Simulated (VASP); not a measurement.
## Optical-spectrum calculation, with input and output: RhB (part 3 of 4)

RhB (P6₃/mmc, 4 atoms in the cell); Kohn-Sham DFT of a periodic cell, revTPSS, spin-orbit coupling, VASP PAW PBE potentials, materialsproject, no spin polarisation (VASP 6.6.1); cutoff 520 eV, 7×7×5 k-mesh, fermi-dirac of 0.1 eV. The structure derives from a Materials Project entry.

Geometry of the input (Å; fractional positions):
```
3.3771  0.0000  0.0000
-1.6885  2.9246  0.0000
0.0000  0.0000  4.0957
Rh 0.3333  0.6667  0.2500
Rh 0.6667  0.3333  0.7500
B  0.0000  0.0000  0.5000
B  0.0000  0.0000  0.0000
```

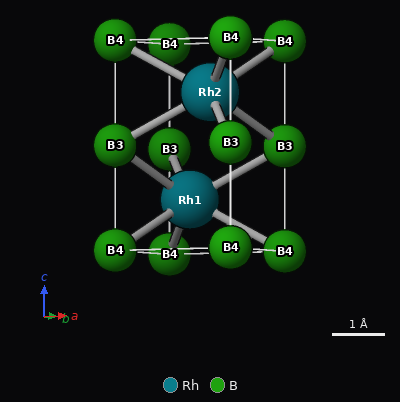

Figure 1. The input geometry (ball-and-stick view of the cell of the calculation, seen at an oblique angle; atoms are numbered from 1 in the order of the input).

Parts of OUTCAR, continued:
```
    85.21666     0.00439     0.00439     0.00502    -0.00000    -0.00000     0.00000
    86.28187     0.00152     0.00152     0.00079     0.00000     0.00000     0.00000
    87.34707     0.00149     0.00149     0.00131     0.00000     0.00000     0.00000
    88.41228     0.00006     0.00006     0.00008     0.00000     0.00000     0.00000
    89.47749     0.00000     0.00000     0.00000     0.00000     0.00000     0.00000
    90.54270     0.00000     0.00000     0.00000     0.00000     0.00000     0.00000
    91.60791     0.00000     0.00000     0.00000     0.00000     0.00000     0.00000
    92.67312     0.00000     0.00000     0.00000     0.00000     0.00000     0.00000
    93.73832     0.00000     0.00000     0.00000     0.00000     0.00000     0.00000
    94.80353     0.00000     0.00000     0.00000     0.00000     0.00000     0.00000
    95.86874     0.00000     0.00000     0.00000     0.00000     0.00000     0.00000
    96.93395     0.00000     0.00000     0.00000     0.00000     0.00000     0.00000
    97.99916     0.00000     0.00000     0.00000     0.00000     0.00000     0.00000
    99.06437     0.00000     0.00000     0.00000     0.00000     0.00000     0.00000
   100.12957     0.00000     0.00000     0.00000     0.00000     0.00000     0.00000
   101.19478     0.00000     0.00000     0.00000     0.00000     0.00000     0.00000
   102.25999     0.00000     0.00000     0.00000     0.00000     0.00000     0.00000
   103.32520     0.00000     0.00000     0.00000     0.00000     0.00000     0.00000
   104.39041     0.00000     0.00000     0.00000     0.00000     0.00000     0.00000
   105.45561     0.00000     0.00000     0.00000     0.00000     0.00000     0.00000

  frequency dependent      REAL DIELECTRIC FUNCTION (independent particle, no local field effects) density-density
     E(ev)        X           Y           Z          XY          YZ          ZX
  --------------------------------------------------------------------------------------------------------------
     0.00000    24.56557    24.56557    60.73822    -0.00000     0.00000     0.00000
     1.06521    23.77281    23.77281     9.88095     0.00000     0.00000     0.00000
     2.13042    22.04030    22.04030     1.54167     0.00000     0.00000     0.00000
     3.19562    10.92001    10.92001     9.18475     0.00000    -0.00000    -0.00000
     4.26083    -3.18056    -3.18056     7.69478    -0.00000    -0.00000    -0.00000
     5.32604    -2.00380    -2.00380     6.28033     0.00000    -0.00000     0.00000
     6.39125    -2.86787    -2.86787    -1.11653    -0.00000    -0.00000     0.00000
     7.45646    -1.50036    -1.50036     0.89548    -0.00000     0.00000    -0.00000
     8.52167    -0.60024    -0.60024     0.52336     0.00000     0.00000     0.00000
     9.58687    -1.31222    -1.31222     1.97950     0.00000     0.00000     0.00000
    10.65208    -0.67846    -0.67846    -2.23585     0.00000     0.00000     0.00000
    11.71729    -0.15755    -0.15755    -0.36242    -0.00000     0.00000    -0.00000
    12.78250     0.87480     0.87480    -0.87620     0.00000    -0.00000     0.00000
    13.84771     0.15415     0.15415    -0.74144     0.00000     0.00000    -0.00000
    14.91292    -0.57198    -0.57198    -0.92388     0.00000     0.00000     0.00000
    15.97812    -1.93247    -1.93247    -1.79992    -0.00000     0.00000    -0.00000
    17.04333    -1.08671    -1.08671    -0.64041    -0.00000    -0.00000    -0.00000
    18.10854    -0.45190    -0.45190    -0.67756    -0.00000     0.00000     0.00000
    19.17375    -0.38319    -0.38319    -0.97059     0.00000    -0.00000    -0.00000
    20.23896    -0.38667    -0.38667    -0.55809     0.00000    -0.00000    -0.00000
    21.30416     0.02747     0.02747    -0.27276     0.00000     0.00000    -0.00000
    22.36937    -0.32443    -0.32443    -0.13786     0.00000     0.00000     0.00000
    23.43458    -0.11015    -0.11015    -0.06793    -0.00000     0.00000     0.00000
    24.49979    -0.25629    -0.25629     0.27709    -0.00000     0.00000     0.00000
    25.56500    -0.14816    -0.14816     0.14887    -0.00000     0.00000     0.00000
    26.63021     0.09381     0.09381     0.37420    -0.00000     0.00000    -0.00000
    27.69541    -0.01425    -0.01425     0.25281    -0.00000     0.00000     0.00000
    28.76062     0.09383     0.09383     0.17645     0.00000    -0.00000     0.00000
    29.82583     0.20871     0.20871     0.15407    -0.00000     0.00000     0.00000
    30.89104     0.22060     0.22060     0.10802     0.00000    -0.00000     0.00000
    31.95625     0.30066     0.30066     0.25767     0.00000    -0.00000    -0.00000
    33.02146     0.17959     0.17959     0.16762    -0.00000    -0.00000    -0.00000
    34.08666     0.36304     0.36304     0.19443     0.00000    -0.00000     0.00000
    35.15187     0.39712     0.39712     0.27340    -0.00000     0.00000     0.00000
    36.21708     0.42227     0.42227     0.30252    -0.00000    -0.00000    -0.00000
    37.28229     0.34021     0.34021     0.34923    -0.00000    -0.00000    -0.00000
    38.34750     0.43537     0.43537     0.39831    -0.00000     0.00000     0.00000
    39.41270     0.33951     0.33951     0.39733    -0.00000     0.00000     0.00000
    40.47791     0.42400     0.42400     0.35853    -0.00000     0.00000    -0.00000
    41.54312     0.45332     0.45332     0.44526    -0.00000    -0.00000     0.00000
    42.60833     0.55223     0.55223     0.52836    -0.00000     0.00000    -0.00000
    43.67354     0.60679     0.60679     0.58303    -0.00000     0.00000    -0.00000
    44.73875     0.68857     0.68857     0.68538    -0.00000    -0.00000     0.00000
    45.80395     0.83044     0.83044     0.80477    -0.00000     0.00000     0.00000
    46.86916     1.05611     1.05611     1.02691    -0.00000     0.00000     0.00000
    47.93437     0.49751     0.49751     0.56730     0.00000    -0.00000    -0.00000
    48.99958     0.57279     0.57279     0.70931    -0.00000    -0.00000    -0.00000
    50.06479     0.73643     0.73643     0.74396     0.00000    -0.00000    -0.00000
    51.13000     0.66049     0.66049     0.78753    -0.00000     0.00000     0.00000
    52.19520     0.62181     0.62181     0.68668    -0.00000    -0.00000    -0.00000
    53.26041     0.56685     0.56685     0.54797    -0.00000     0.00000     0.00000
    54.32562     0.65738     0.65738     0.69353     0.00000     0.00000     0.00000
    55.39083     0.68931     0.68931     0.66153    -0.00000     0.00000     0.00000
    56.45604     0.70288     0.70288     0.68159    -0.00000     0.00000    -0.00000
    57.52124     0.69729     0.69729     0.72796    -0.00000     0.00000    -0.00000
    58.58645     0.81720     0.81720     0.73624     0.00000     0.00000    -0.00000
    59.65166     0.71386     0.71386     0.72868    -0.00000     0.00000     0.00000
    60.71687     0.74980     0.74980     0.77061     0.00000    -0.00000     0.00000
    61.78208     0.83058     0.83058     0.85363    -0.00000     0.00000    -0.00000
    62.84729     0.89069     0.89069     0.90930    -0.00000     0.00000     0.00000
    63.91249     1.09821     1.09821     1.22516     0.00000    -0.00000     0.00000
    64.97770     0.02242     0.02242    -0.16028    -0.00000    -0.00000    -0.00000
    66.04291     0.57218     0.57218     0.57733    -0.00000     0.00000    -0.00000
    67.10812     0.74753     0.74753     0.73846    -0.00000     0.00000    -0.00000
    68.17333     1.14999     1.14999     1.10264     0.00000     0.00000    -0.00000
    69.23853     0.47786     0.47786     0.51029    -0.00000     0.00000     0.00000
    70.30374     0.64877     0.64877     0.66322    -0.00000     0.00000     0.00000
    71.36895     0.69442     0.69442     0.70532    -0.00000     0.00000     0.00000
    72.43416     0.72284     0.72284     0.73239    -0.00000     0.00000    -0.00000
    73.49937     0.74462     0.74462     0.75420    -0.00000     0.00000     0.00000
    74.56458     0.75750     0.75750     0.76087    -0.00000     0.00000     0.00000
    75.62978     0.77186     0.77186     0.77319    -0.00000     0.00000     0.00000
    76.69499     0.78559     0.78559     0.78602    -0.00000    -0.00000    -0.00000
    77.76020     0.79408     0.79408     0.79406    -0.00000     0.00000    -0.00000
    78.82541     0.80198     0.80198     0.80109    -0.00000     0.00000     0.00000
    79.89062     0.81021     0.81021     0.80749    -0.00000     0.00000    -0.00000
    80.95583     0.81669     0.81669     0.81617    -0.00000     0.00000    -0.00000
    82.02103     0.81998     0.81998     0.81843    -0.00000     0.00000     0.00000
    83.08624     0.82642     0.82642     0.82555    -0.00000     0.00000    -0.00000
    84.15145     0.82795     0.82795     0.82823    -0.00000    -0.00000     0.00000
    85.21666     0.83775     0.83775     0.83731    -0.00000     0.00000     0.00000
    86.28187     0.84343     0.84343     0.84312    -0.00000     0.00000     0.00000
    87.34707     0.84859     0.84859     0.84902    -0.00000     0.00000     0.00000
    88.41228     0.85365     0.85365     0.85397    -0.00000     0.00000     0.00000
    89.47749     0.85916     0.85916     0.85952    -0.00000     0.00000     0.00000
    90.54270     0.86386     0.86386     0.86424    -0.00000     0.00000     0.00000
    91.60791     0.86816     0.86816     0.86856    -0.00000     0.00000     0.00000
    92.67312     0.87217     0.87217     0.87257    -0.00000     0.00000     0.00000
    93.73832     0.87593     0.87593     0.87634    -0.00000     0.00000     0.00000
    94.80353     0.87947     0.87947     0.87988    -0.00000     0.00000     0.00000
    95.86874     0.88282     0.88282     0.88324    -0.00000     0.00000     0.00000
    96.93395     0.88601     0.88601     0.88643    -0.00000     0.00000     0.00000
    97.99916     0.88904     0.88904     0.88946    -0.00000     0.00000     0.00000
    99.06437     0.89193     0.89193     0.89234    -0.00000     0.00000     0.00000
   100.12957     0.89468     0.89468     0.89510    -0.00000     0.00000     0.00000
   101.19478     0.89732     0.89732     0.89773    -0.00000     0.00000     0.00000
   102.25999     0.89985     0.89985     0.90025    -0.00000     0.00000     0.00000
   103.32520     0.90227     0.90227     0.90267    -0.00000     0.00000     0.00000
   104.39041     0.90459     0.90459     0.90499    -0.00000     0.00000     0.00000
   105.45561     0.90682     0.90682     0.90722    -0.00000     0.00000     0.00000

  frequency dependent IMAGINARY DIELECTRIC FUNCTION (independent particle, no local field effects) current-current
     E(ev)      X         Y         Z        XY        YZ        ZX
  --------------------------------------------------------------------------------------------------------------
     0.00000     1.59532     1.59532    26.03078    -0.00000     0.00000    -0.00000
     1.06521     5.31801     5.31801    21.40950    -0.00000     0.00000    -0.00000
     2.13042    13.35331    13.35331     4.96117    -0.00000    -0.00000     0.00000
     3.19562    36.36814    36.36814    10.41239    -0.00000     0.00000    -0.00000
     4.26083    13.50957    13.50957     5.10322    -0.00000    -0.00000    -0.00000
     5.32604     9.49982     9.49982    15.49686    -0.00000    -0.00000    -0.00000
     6.39125     7.68654     7.68654     8.12405    -0.00000     0.00000    -0.00000
     7.45646     7.27256     7.27256     7.89167    -0.00000     0.00000    -0.00000
     8.52167     5.08295     5.08295     3.83450    -0.00000     0.00000     0.00000
     9.58687     3.76673     3.76673     6.38755    -0.00000    -0.00000     0.00000
    10.65208     3.95899     3.95899     7.17981    -0.00000     0.00000    -0.00000
    11.71729     2.27227     2.27227     6.44840    -0.00000    -0.00000    -0.00000
    12.78250     3.62264     3.62264     3.61282    -0.00000     0.00000    -0.00000
    13.84771     4.02133     4.02133     3.34714    -0.00000     0.00000    -0.00000
    14.91292     4.67345     4.67345     2.43014    -0.00000     0.00000    -0.00000
    15.97812     2.44395     2.44395     1.99146    -0.00000    -0.00000    -0.00000
    17.04333     1.62799     1.62799     2.67158     0.00000     0.00000    -0.00000
    18.10854     1.35836     1.35836     2.42824    -0.00000     0.00000    -0.00000
    19.17375     1.26454     1.26454     1.35676     0.00000    -0.00000    -0.00000
    20.23896     1.06107     1.06107     0.79381    -0.00000     0.00000    -0.00000
    21.30416     1.10448     1.10448     0.77610    -0.00000     0.00000    -0.00000
    22.36937     1.30876     1.30876     0.88180    -0.00000    -0.00000    -0.00000
    23.43458     1.00496     1.00496     0.52049     0.00000    -0.00000     0.00000
    24.49979     0.82332     0.82332     0.60632     0.00000    -0.00000    -0.00000
    25.56500     0.74059     0.74059     0.55296    -0.00000     0.00000    -0.00000
    26.63021     0.60561     0.60561     0.93863    -0.00000     0.00000    -0.00000
    27.69541     0.62524     0.62524     0.82632     0.00000    -0.00000    -0.00000
    28.76062     0.42905     0.42905     0.80536    -0.00000    -0.00000    -0.00000
    29.82583     0.52126     0.52126     1.01052     0.00000    -0.00000    -0.00000
    30.89104     0.43156     0.43156     0.86500     0.00000    -0.00000    -0.00000
    31.95625     0.40755     0.40755     0.35208    -0.00000     0.00000    -0.00000
    33.02146     0.33662     0.33662     0.37941    -0.00000     0.00000    -0.00000
    34.08666     0.33686     0.33686     0.46490    -0.00000    -0.00000     0.00000
    35.15187     0.42078     0.42078     0.30232    -0.00000    -0.00000    -0.00000
    36.21708     0.39965     0.39965     0.34377    -0.00000    -0.00000    -0.00000
    37.28229     0.32969     0.32969     0.24556    -0.00000    -0.00000    -0.00000
    38.34750     0.34517     0.34517     0.23318    -0.00000    -0.00000    -0.00000
    39.41270     0.28769     0.28769     0.36282     0.00000    -0.00000    -0.00000
    40.47791     0.20657     0.20657     0.17817    -0.00000    -0.00000    -0.00000
    41.54312     0.07667     0.07667     0.09130    -0.00000    -0.00000    -0.00000
    42.60833     0.05751     0.05751     0.04911    -0.00000     0.00000    -0.00000
    43.67354     0.03796     0.03796     0.02550    -0.00000     0.00000    -0.00000
    44.73875     0.02762     0.02762     0.00826     0.00000    -0.00000    -0.00000
    45.80395     0.01400     0.01400     0.01901    -0.00000     0.00000    -0.00000
    46.86916     0.26204     0.26204     0.26204    -0.00000    -0.00000    -0.00000
    47.93437     0.26608     0.26608     0.25832    -0.00000    -0.00000    -0.00000
    48.99958     0.37821     0.37821     0.36611    -0.00000     0.00000    -0.00000
    50.06479     0.16211     0.16211     0.10457    -0.00000    -0.00000     0.00000
    51.13000     0.51217     0.51217     0.44872    -0.00000    -0.00000    -0.00000
    52.19520     0.23305     0.23305     0.19584    -0.00000    -0.00000     0.00000
    53.26041     0.09469     0.09469     0.12176     0.00000     0.00000    -0.00000
    54.32562     0.10641     0.10641     0.11989    -0.00000     0.00000    -0.00000
    55.39083     0.10041     0.10041     0.13221    -0.00000    -0.00000    -0.00000
    56.45604     0.09975     0.09975     0.17257    -0.00000     0.00000     0.00000
    57.52124     0.06876     0.06876     0.08098    -0.00000     0.00000    -0.00000
    58.58645     0.09974     0.09974     0.13737    -0.00000    -0.00000    -0.00000
    59.65166     0.12464     0.12464     0.05659    -0.00000     0.00000    -0.00000
    60.71687     0.07505     0.07505     0.04250    -0.00000    -0.00000    -0.00000
    61.78208     0.02825     0.02825     0.05487    -0.00000     0.00000    -0.00000
    62.84729     0.09231     0.09231     0.05994     0.00000     0.00000    -0.00000
    63.91249     0.03557     0.03557     0.03082     0.00000    -0.00000    -0.00000
    64.97770     1.32501     1.32501     0.52092     0.00000     0.00000     0.00000
    66.04291     0.02356     0.02356     0.02016    -0.00000    -0.00000    -0.00000
    67.10812     0.01974     0.01974     0.01454     0.00000    -0.00000    -0.00000
    68.17333     0.18594     0.18594     0.15760    -0.00000    -0.00000    -0.00000
    69.23853     0.02441     0.02441     0.02785    -0.00000     0.00000     0.00000
    70.30374     0.01814     0.01814     0.01489    -0.00000    -0.00000     0.00000
    71.36895     0.02064     0.02064     0.02426    -0.00000    -0.00000    -0.00000
    72.43416     0.01152     0.01152     0.01361    -0.00000    -0.00000    -0.00000
    73.49937     0.01679     0.01679     0.02635    -0.00000    -0.00000    -0.00000
    74.56458     0.01233     0.01233     0.01624     0.00000     0.00000    -0.00000
    75.62978     0.00964     0.00964     0.01679    -0.00000     0.00000     0.00000
    76.69499     0.00907     0.00907     0.01104     0.00000     0.00000    -0.00000
    77.76020     0.01695     0.01695     0.02178     0.00000    -0.00000     0.00000
    78.82541     0.01400     0.01400     0.01694    -0.00000     0.00000    -0.00000
    79.89062     0.01633     0.01633     0.01814    -0.00000    -0.00000     0.00000
    80.95583     0.00592     0.00592     0.00971    -0.00000     0.00000    -0.00000
    82.02103     0.00838     0.00838     0.00717    -0.00000     0.00000    -0.00000
    83.08624     0.00725     0.00725     0.00811    -0.00000    -0.00000    -0.00000
    84.15145     0.00542     0.00542     0.00554    -0.00000    -0.00000    -0.00000
    85.21666     0.00439     0.00439     0.00502    -0.00000     0.00000     0.00000
    86.28187     0.00152     0.00152     0.00079     0.00000     0.00000    -0.00000
    87.34707     0.00148     0.00148     0.00131     0.00000    -0.00000    -0.00000
    88.41228     0.00006     0.00006     0.00008    -0.00000    -0.00000    -0.00000
    89.47749     0.00000     0.00000     0.00000    -0.00000    -0.00000    -0.00000
    90.54270     0.00000     0.00000     0.00000    -0.00000    -0.00000    -0.00000
    91.60791     0.00000     0.00000     0.00000    -0.00000    -0.00000    -0.00000
    92.67312     0.00000     0.00000     0.00000    -0.00000    -0.00000    -0.00000
    93.73832     0.00000     0.00000     0.00000    -0.00000    -0.00000    -0.00000
    94.80353     0.00000     0.00000     0.00000    -0.00000    -0.00000    -0.00000
    95.86874     0.00000     0.00000     0.00000    -0.00000    -0.00000    -0.00000
    96.93395     0.00000     0.00000     0.00000    -0.00000    -0.00000    -0.00000
    97.99916     0.00000     0.00000     0.00000    -0.00000    -0.00000    -0.00000
    99.06437     0.00000     0.00000     0.00000    -0.00000    -0.00000    -0.00000
   100.12957     0.00000     0.00000     0.00000    -0.00000    -0.00000    -0.00000
   101.19478     0.00000     0.00000     0.00000    -0.00000    -0.00000    -0.00000
   102.25999     0.00000     0.00000     0.00000    -0.00000    -0.00000    -0.00000
   103.32520     0.00000     0.00000     0.00000    -0.00000    -0.00000    -0.00000
   104.39041     0.00000     0.00000     0.00000    -0.00000    -0.00000    -0.00000
   105.45561     0.00000     0.00000     0.00000    -0.00000    -0.00000    -0.00000
```

Time and hardware: the VASP run behind this (4 atoms in its input) took 12 min on one MPI rank of Intel Xeon 6975P-C (Granite Rapids). The command was `mpirun -np 1 vasp_ncl > vasp.out`. The host was shared with other jobs, which can slow a run.
